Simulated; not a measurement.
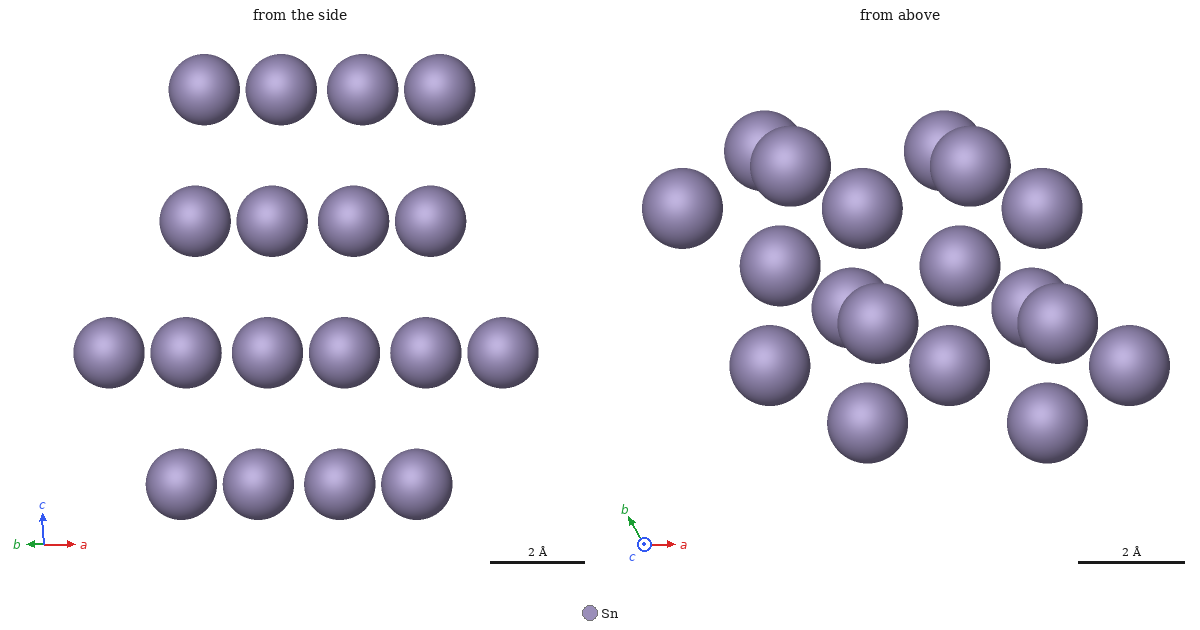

A spheres-only picture of a periodic slab, seen from the side and from above. The surface normal points up in side views; the vacuum is left out. 2×2 cells are drawn in the plane, with atoms at the edges repeated.

The cell holds 4 Sn.

Q: How far does the slab extend along the normal?

A: About 8 Å from the lowest to the highest atom.

Q: Write the layer sequence, upper face first.

A: Four planes: Sn / Sn / Sn / Sn.

Provenance: a structure listed in the Materials Project. The crystal was then opened or pressed together across a cut. It was run through an electronic-structure code as a DFT input.

Run time: the r2SCAN single point behind this (4 atoms in its input) took 80 s of wall time on 2 threads of Arm Neoverse V2, with a peak memory of 1.7 GiB. The host was shared, and the program was a development build.
